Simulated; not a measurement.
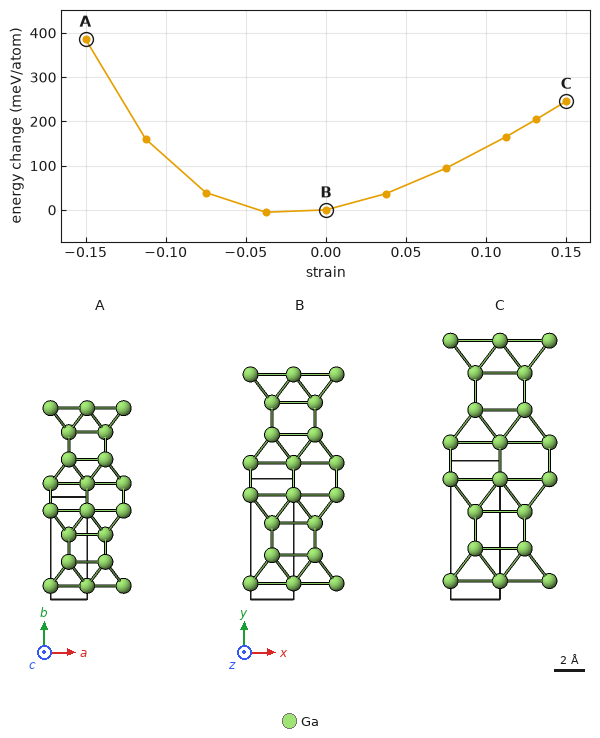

A scan of a crystal of Ga (Cmcm): the cell is strained equally along x and y, with the atoms kept at their fractional coordinates. x, y and z are the Cartesian axes of the input. The lettered frames are marked on the plot. A ball-and-stick model of the conventional cell (2 times the calculation's cell), repeated 1 × 1 × 1 with one cell outlined, repeated 2 × 2 × 2 with one cell outlined, seen along the c axis. Lengths and directions refer to the drawn axes.

The calculation used DFT PBEsol, scalar-relativistic, plane waves, PAW. Set-up: plane-wave cutoff 420 eV; k-point mesh 18 × 18 × 16; occupations gaussian; smearing width 0.15 eV; no spin polarisation. Energies (free energies at the smearing named) are counted from the cell as listed in its source, which wasn't relaxed.

**What does the scan show?**

The lowest computed point lies at the strain −0.0375 (−5 meV/atom). The unrelaxed reference is under a pressure of −1.9 GPa, which tilts the curve. The distortion keeps the space group Cmcm. At the strain −0.15 the cell of the drawing goes a 2.900 → 2.465 Å, b 8.130 → 6.911 Å.

Time and hardware: 10 of the runs behind this (PBEsol single point; inputs of 2 atoms) took 18 to 31 s of wall time each (median 25 s), on one thread of Arm Neoverse V1 or Arm Neoverse V2. The hosts were shared with other jobs. The program was a development build.
